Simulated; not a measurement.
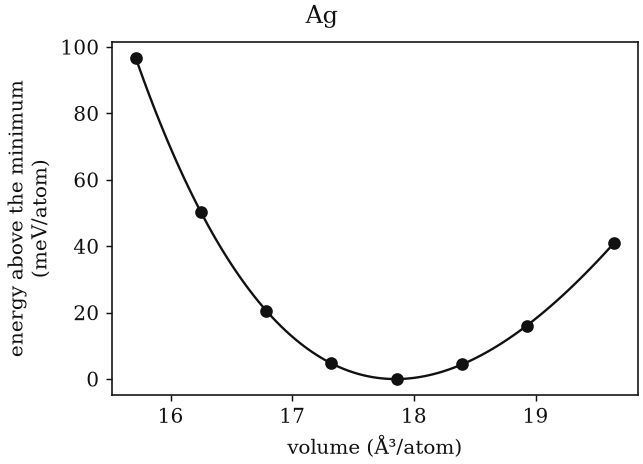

The figure shows the energy above the minimum against volume for Ag, space group P6_3/mmc (No. 194).

Starting cell:
```
CELL_PARAMETERS angstrom
2.93682 0.00000 0.00000
-1.46841 2.54336 0.00000
0.00000 0.00000 9.56351
ATOMIC_POSITIONS crystal
Ag 0.33333 0.66667 0.25000
Ag 0.66667 0.33333 0.75000
Ag 0.00000 0.00000 0.00000
Ag 0.00000 0.00000 0.50000
```

How it was computed, with an electronic-structure code: third-order Birch-Murnaghan fit to density functional energies at scaled volumes of the given relaxed cell, shape and atoms relaxed at each volume (as far as symmetry leaves them free); energies count from the fitted minimum; plane waves with PAW datasets, Γ-centred k mesh. Level: PBE, no spin polarisation.

- wave cutoff: 420 eV
- k mesh: 18×18×4
- occupations: Gaussian
- smearing width: 0.1 eV

From this curve and the settings, what does the calculation give for the pressure at the same points?

The pressure falls from 16.76 GPa at volume 15.715 Å³/atom to −6.56 GPa at 19.644 Å³/atom, and changes sign near 17.85 Å³/atom.

```
volume (Å³/atom)  pressure (GPa)
          15.715           16.76
          16.251           11.21
          16.787            6.68
          17.323            2.98
          17.858           -0.03
          18.394           -2.48
          18.930           -4.47
          19.644           -6.56
```

Wall times with 4 atoms in the input, where recorded: PBE fixed-volume relaxation (7 runs), 31 to 58 s each; PBE cell relaxation, 91 s. They ran on one thread of Arm Neoverse V1. The times give a sense of scale, and aren't a controlled comparison. The hosts were shared, so the times are rough. The program was a development build.
